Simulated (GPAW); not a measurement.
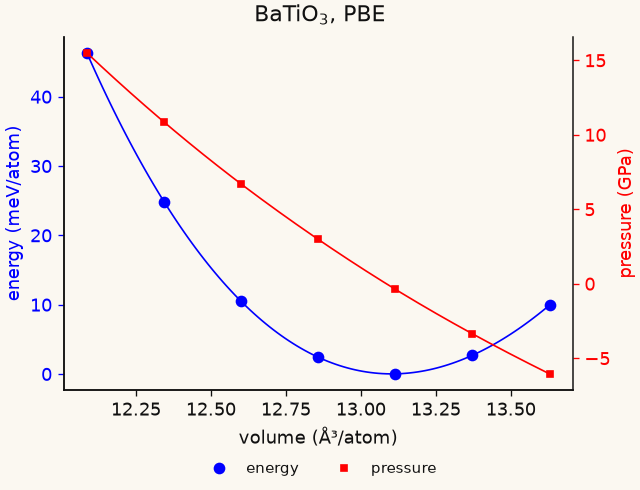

Figure. Energy and pressure against volume for BaTiO₃, space group Pm-3m (No. 221).

A third-order Birch–Murnaghan fit gives V0 = 13.10 Å³/atom, B0 = 162 GPa and B′ = 4.6. The energy is 46.29 meV/atom at volume 12.09 Å³/atom and 9.93 meV/atom at 13.63 Å³/atom; the lowest computed point is at volume 13.11 Å³/atom (0.03 meV/atom), and no other minimum shows. The pressure falls from 15.49 GPa at volume 12.09 Å³/atom to −6.06 GPa at 13.63 Å³/atom, and changes sign near 13.09 Å³/atom.

Computed with GPAW 26.7.0: PAW DFT in plane waves, on a grid or in atomic orbitals, no spin polarisation; energies at scaled volumes of the given cell, shape and fractions fixed, counted from the fit's minimum, third-order Birch-Murnaghan fit. Level: PBE.

k mesh 7×7×7; occupations Fermi–Dirac; smearing width 0.05 eV; potentials GPAW PAW data sets (gpaw data 1.2.1); wave cutoff 800 eV; program settings basis pw.

Cell as given: a = 4.006 Å, b = 4.006 Å, c = 4.006 Å, α = 90.00°, β = 90.00°, γ = 90.00°; 5 atoms.

Input file:
```
from ase import Atoms
from ase.eos import EquationOfState
from ase.io import Trajectory
from ase.units import GPa
from gpaw import GPAW, PW

atoms = Atoms(['Ba', 'Ti', 'O', 'O', 'O'],
              cell=[[4.006, 0.0, 0.0],
                    [0.0, 4.006, 0.0],
                    [0.0, 0.0, 4.006]],
              scaled_positions=[[0.5, 0.5, 0.5],
                                [0.0, 0.0, 0.0],
                                [0.0, 0.0, 0.5],
                                [0.0, 0.5, 0.0],
                                [0.5, 0.0, 0.0]],
              pbc=True)

traj = Trajectory('eos.traj', 'w')
volumes, energies = [], []
for x in [0.94, 0.96, 0.98, 1.0, 1.02, 1.04, 1.06]:
    a = atoms.copy()
    a.set_cell(atoms.cell * x**(1 / 3), scale_atoms=True)
    calc = GPAW(mode=PW(800),
                xc='PBE',
                kpts={'size': (7, 7, 7), 'gamma': True},
                occupations={'name': 'fermi-dirac', 'width': 0.05},
                nbands=36,
                convergence={'density': 1e-05, 'energy': 1e-05},
                maxiter=150,
                txt=f'eos-{x:.2f}.txt')
    a.calc = calc
    energies.append(a.get_potential_energy(force_consistent=True))
    volumes.append(a.get_volume())
    p = -a.get_stress()[:3].mean() / GPa
    calc.write(f'eos-{x:.2f}.gpw')
    traj.write(a)
    print(f'{x:.2f} {volumes[-1]:10.4f} A^3 {energies[-1]:14.6f} eV {p:9.3f} GPa', flush=True)

v0, e0, B = EquationOfState(volumes, energies, eos='birchmurnaghan').fit()
print(f'V0 = {v0:.4f} A^3, E0 = {e0:.6f} eV, B0 = {B / GPa:.2f} GPa')
```

Command:
```bash
OMP_NUM_THREADS=1 python run.py
```

Run time: the PBE equation of state behind this (5 atoms in its input) needed 4.8 min (wall time) on one thread of Arm Neoverse V2. The host was shared with other jobs.
